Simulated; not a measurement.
## SrTiO₃: a failed or faulty run and its cure

System: SrTiO₃ (Imma, 10 atoms in the cell).
Method of run 1: DFT, PBE, plane waves, PAW.

The structure derives from an entry of the Crystallography Open Database. Text and figures count atoms from 1; the logs count them from 0 in places.

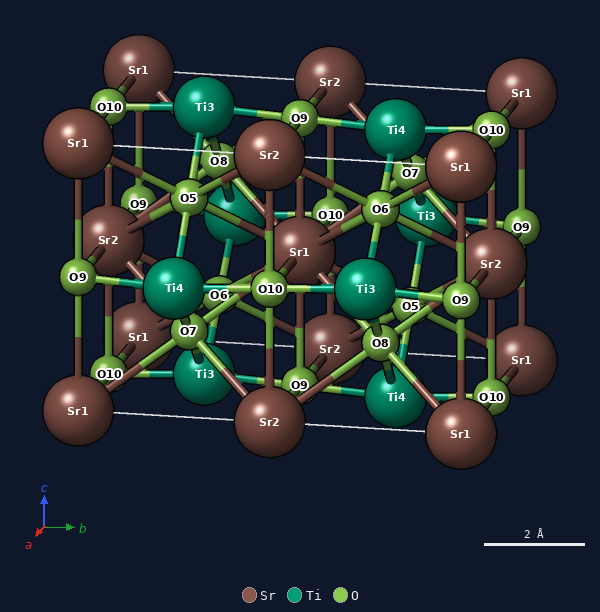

Figure 1. The structure as given in the input (ball-and-stick view of the cell 2 times as large as that of the calculation, set on its symmetry axes, seen slightly off an axis; atoms are numbered from 1 in the order of the input). An atom can appear more than once, as a periodic image.

**The input, run 1**
```yaml
crystal:
  lattice:
    - [-3.9364035682, 0.0, -3.9364035682]
    - [0.0, -3.9364035682, -3.9364035682]
    - [-3.9364035682, -3.9364035682, 0.0]
  atoms:
    - { symbol: Sr, position: [0.0, 0.0, 0.0] }
    - { symbol: Sr, position: [0.5, 0.5, 0.5] }
    - { symbol: Ti, position: [0.25, 0.25, 0.2702086782] }
    - { symbol: Ti, position: [0.75, 0.75, 0.7297913218] }
    - { symbol: O, position: [0.0, 0.5, 0.0] }
    - { symbol: O, position: [0.5, 0.0, 0.5] }
    - { symbol: O, position: [0.0, 0.5, 0.5] }
    - { symbol: O, position: [0.5, 0.0, 0.0] }
    - { symbol: O, position: [0.0, 0.0, 0.5] }
    - { symbol: O, position: [0.5, 0.5, 0.0] }
basis:
  ecutwfc: 420
kpoints:
  mp_grid: { grid: [6, 6, 6] }
hamiltonian:
  xc: pbe
scf:
  occupations: { method: gaussian, width: 0.05 }
  max_iter: 80
output:
  forces: true
  eigenvalues: true
  stress: true
magnetization:
  spin_polarized: many
```

Command:
```bash
dft run input.yaml --threads 2 --pin off --max-ram 5120MiB --backend cpu --events-out ev --progress --plain --runs-dir out
```

Hardware: 2 threads of Intel Xeon (Granite Rapids), 32 GiB of memory available, shared host.

**Output (run 1)**
```
Error: YAML parse error: error: line 31 column 19: invalid boolean (strict mode expects true/false)
  --> <input>:31:19
   |
29 |   stress: true
30 | magnetization:
31 |   spin_polarized: many
   |                   ^ invalid boolean (strict mode expects true/false)
```

> What went wrong, and how is the input to be mended?

A setting was made wrong on purpose: a value of the wrong type (`magnetization.spin_polarized`). The program refused the input: “YAML parse error: error: line 31 column 19: invalid boolean (strict mode expects true/false) --> <input>:31:19 | 29 | stress: true 30 | magnetization: 31 | spin_polarized: many | ^ invalid boolean (strict mode expects true/false)”

A run of the same system that converges differs from this input as follows (lines with − go, lines with + come):
```diff
-  max_iter: 80
-magnetization:
-  spin_polarized: many
```

**Output, shortened to warnings, some set-up lines, iterations and results (run 2)**
```
Basis set: ecut = 420 eV, 2421 PW (Γ), exchange–correlation on 80×80×80 points (8 copies of the dense FFT grid, shifted against one another)
Symmetry: 8 space group operations
k-points: 46 of 216
Initial density: superposition of atomic densities (neutral atoms: chi_scale 0, normalization atom), corrected by the library's trained network
[...]
SCF iter   1: F=—  HF=-15508.590108 eV  |F-HF|=—  |Δ(HF+E_count)|=         —  Δρ=1.79e-3  dr2=1.44e-3  ethr=1.77e-3  ⟨swp⟩=8.8  Hψ=10920  notcnv=0  defer=22
SCF iter   2: F=—  HF=-15508.591330 eV  |F-HF|=—  |Δ(HF+E_count)|=   1.22e-3  Δρ=8.55e-4  dr2=1.92e-4  ethr=1.80e-6  ⟨swp⟩=3.0  Hψ=5277  notcnv=0  defer=52
SCF iter   3: F=—  HF=-15508.591658 eV  |F-HF|=—  |Δ(HF+E_count)|=   3.28e-4  Δρ=2.20e-4  dr2=2.12e-5  ethr=2.39e-7  ⟨swp⟩=2.6  Hψ=3437  notcnv=0  defer=6
SCF iter   4: F=—  HF=-15508.591679 eV  |F-HF|=—  |Δ(HF+E_count)|=   2.14e-5  Δρ=3.16e-5  dr2=1.75e-6  ethr=2.65e-8  ⟨swp⟩=2.6  Hψ=3854  notcnv=0  defer=6
SCF iter   5: F=—  HF=-15508.591679 eV  |F-HF|=—  |Δ(HF+E_count)|=   9.55e-8  Δρ=9.18e-6  dr2=1.25e-7  ethr=2.19e-9  ⟨swp⟩=2.4  Hψ=3529  notcnv=0  defer=6
SCF iter   6: F=-15508.591679 eV  HF=-15508.591679 eV  |F-HF|=2.80e-10  |Δ(HF+E_count)|=   1.88e-8  Δρ=3.20e-6  dr2=9.36e-9  ethr=1.25e-10  ⟨swp⟩=8.5  Hψ=9273  notcnv=0
SCF 1 converged in 6 iterations: F = -15508.591679 eV  dr2 = 9.36e-9
SCF converged after 6 iterations
Free energy (F): -15508.591679 eV
Harris-Foulkes:  -15508.591679 eV  (|F-HF|=2.80e-10)
Internal energy: -15508.591679 eV  (E = F + TS)
E sigma→0 (E₀):  -15508.591679 eV
Fermi energy:    10.765119 eV
--- Per-component energies (eV) ---
  E_band       = -437.444164
  E_kinetic    = 2092.323781
  E_local      = -4840.369995  (includes V_loc(G=0)·N_el)
  E_nonlocal   = 695.950927
  E_hartree    = 1692.945866
  E_xc         = -991.973862
  E_vxc        = -1143.172055  (∫ρ·V_xc dr)
  E_paw        = -8427.004313  (= ΣΔE_a)
  E_vpaw       = -628.085468  (= ΣTr[D̂ρ^β])
  E_aug_tail   = 0.014725  (compensation charges beyond the density's cutoff)
  E_ewald      = -5730.478808
  E_smearing   = -0.000000  (= −TS)
  E_closure    = -0.000000  (closes the sum)
  Σ components = -15508.591679   (vs F -15508.591679, Δ=0.00e0)
--- Forces (eV/Å), atoms counted from 1 ---
  atom   1  Sr     0.00000000     0.00000000     0.00000000
  atom   2  Sr     0.00000000     0.00000000    -0.00000000
  atom   3  Ti     2.41887712     2.41887712     0.00000000
  atom   4  Ti    -2.41887712    -2.41887712     0.00000000
  atom   5  O     -0.00000000     0.00000000     0.00000000
  atom   6  O     -0.00000000    -0.00000000     0.00000000
  atom   7  O     -0.00000000    -0.00000000     0.00000000
  atom   8  O      0.00000000    -0.00000000     0.00000000
  atom   9  O     -0.00000000    -0.00000000     0.00000000
  atom  10  O     -0.00000000    -0.00000000     0.00000000
  max |Σ_I F_I| component: 4.44e-16 eV/Å
--- Stress (GPa, compression-positive) ---
        1.660220      -0.631318       0.000000
       -0.631318       1.660220      -0.000000
        0.000000      -0.000000      -0.398447
  P = ⅓ Tr σ = 0.9740 GPa (9.740 kbar)
```

**The two runs side by side**

| quantity | run 1 | run 2 |
| --- | --- | --- |
| outcome | refused | converged |
| free energy per atom (eV) | – | −1550.8592 |
| gap on the mesh (eV) | – | 1.40 |
| pressure (GPa) | – | 0.97 |
| volume per atom (Å³) | – | 12.20 |
| largest force (eV/Å) | – | 3.421 |
| SCF iterations | – | 6 |
| irreducible k-points | – | 46 |
| plane waves at Γ | – | 2421 |
